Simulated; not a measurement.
Read the following structure.

```
In Ga P
1.0
     3.56934    0.00000    0.00000
    -1.78467    3.09114    0.00000
     0.00000    0.00000   18.08899
In Ga P
3 3 6
Direct
  0.33333 0.66667 0.16227
  0.00000 0.00000 0.49561
  0.66667 0.33333 0.82894
  0.00000 0.00000 0.00141
  0.66667 0.33333 0.33474
  0.33333 0.66667 0.66807
  0.66667 0.33333 0.21713
  0.33333 0.66667 0.03586
  0.33333 0.66667 0.55046
  0.00000 0.00000 0.36919
  0.00000 0.00000 0.88380
  0.66667 0.33333 0.70253
```

Q: Before looking at a picture, describe the arrangement of atoms.

A: This is InGaP₂. The atoms follow space group R3m (No. 160); the Bravais lattice is rhombohedral (trigonal R). Cell content 3 In, 3 Ga, 6 P; Z = 3. The polyhedra are GaP4 tetrahedra and InP4 tetrahedra; they share corners. Each In atom has four P in a distorted tetrahedral arrangement at 2.29 Å around it. The Ga atoms are each bonded to four P in a tetrahedral arrangement at 2.13 to 2.15 Å. P takes two kinds of site: 3a with three In and one Ga in a distorted tetrahedral arrangement (2.29 Å to In, 2.13 Å to Ga); 3a with three Ga and one In in a distorted tetrahedral arrangement (2.15 Å to Ga, 2.29 Å to In). The bonds build a three-dimensional framework.

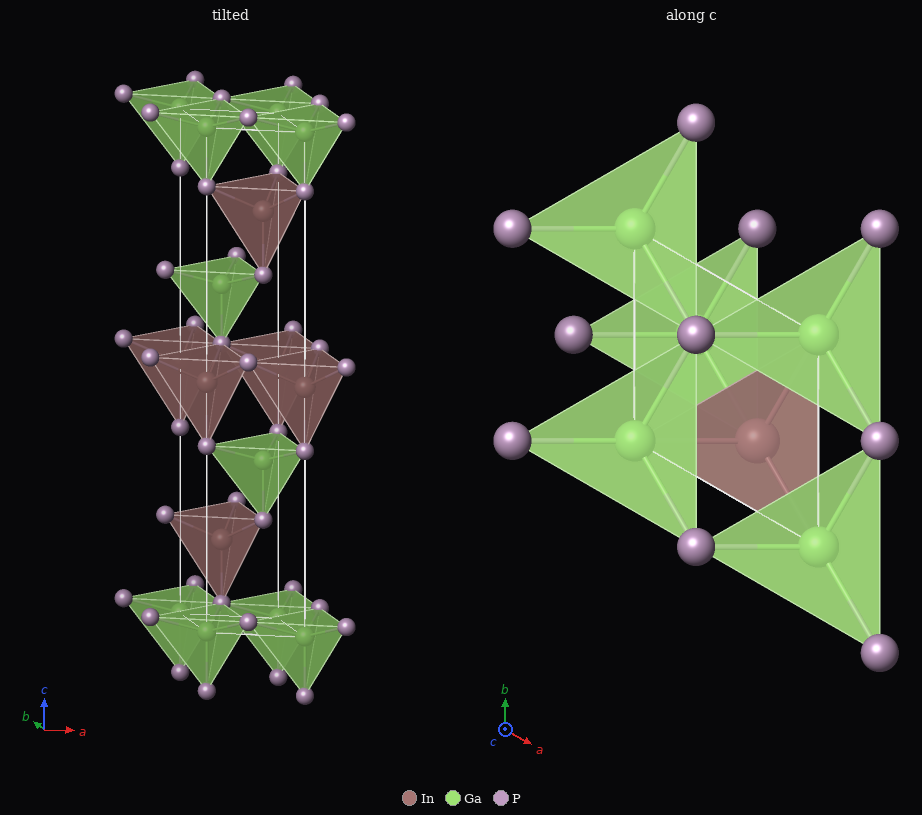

Polyhedral representation of a periodic structure, projected slightly off an axis and along the c axis. The conventional unit cell is drawn as a box. Some atoms of the next cells are drawn as well. Colours: indium brown, gallium green, phosphorus pink.

The starting point was a structure listed in the Materials Project. Earlier steps of the study may have refined or changed the cell and positions. It went into a calculation with the program.

At this level of theory the cell isn't at rest (compressed, at 50 GPa), so its distances can differ from those at equilibrium, the more so the softer the solid.

Time and hardware: the run behind this (4 atoms in its input, 2 SCF iterations) took 14 s on one thread of AMD EPYC 9R45 (Zen 5), with a peak memory of 0.55 GiB. The command was `dft run input.yaml --threads 1 --pin off --max-ram 2560MiB --backend cpu --events-out ev --progress --plain --runs-dir out`. The host was shared, so the time is rough. The program was a development build.
